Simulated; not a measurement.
The calculation's input:

```
crystal:
  lattice:
    - [3.9360741467, 0.0, 0.0]
    - [-1.9680370733, 3.4087402022, 0.0]
    - [0.0, 0.0, 5.7702029595]
  atoms:
    - { symbol: Cd, position: [0.3333333333, 0.6666666667, 0.932717] }
    - { symbol: Cd, position: [0.6666666667, 0.3333333333, 0.578735] }
    - { symbol: S, position: [0.3333333333, 0.6666666667, 0.365705] }
hamiltonian:
  xc: pbesol
  pseudopotentials: { kind: paw }
kpoints:
  mp_grid: { grid: [7, 7, 4] }
scf:
  occupations: { method: fermi_dirac, width: 0.05 }
output:
  forces: true
  stress: true
  eigenvalues: true
  write_density: true
  write_potential: true
  elf: true
  volumetric_format: npy
```

Launched as:

```sh
dft run input.yaml --threads 2 --pin off --max-ram 5632MiB --backend cpu --events-out ev --progress --plain --runs-dir out
```

Below, planes, directions and counts refer to the conventional cell (a = 3.94 Å, b = 3.94 Å, c = 5.77 Å, α = 90.00°, β = 90.00°, γ = 120.00°).

Space group P3m1; a cell that goes back to a database of computed crystals (as listed there, or changed since), not necessarily the ambient phase; computed pressure about −2 GPa in this cell.

Level of theory: Kohn-Sham DFT of a periodic cell, PBEsol, built-in PAW.

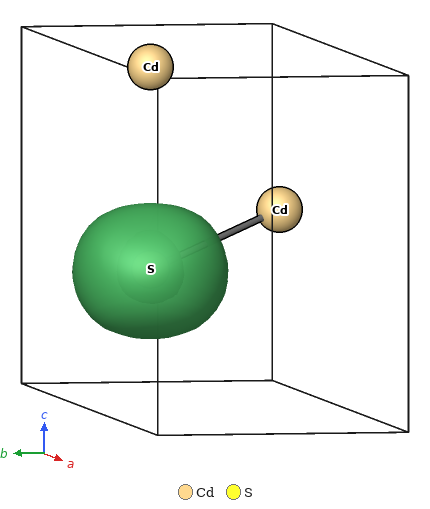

Cd$_{2}$S. Isosurface of the ELF at 0.7 (green), seen at an oblique angle. Only the valence region is drawn (cores and ρ < 0.01 e/Å³ removed). Sticks mark near contacts.

Describe the localisation domains.

At this value the surface marks out one region wrapped around S (its valence shell), counted in one cell of 3 atoms. Regions shared between cells count once. Profiles from the grid: Cd–S (2.50 Å): the ELF peaks at about 0.85 in the valence shell of S, 0.8 Å from its nucleus, and is about 0.35 at the midpoint. Cd–S (2.58 Å): the ELF peaks at about 0.90 in the valence shell of S, 0.8 Å from its nucleus, and drops to about 0.15 between the two atoms.
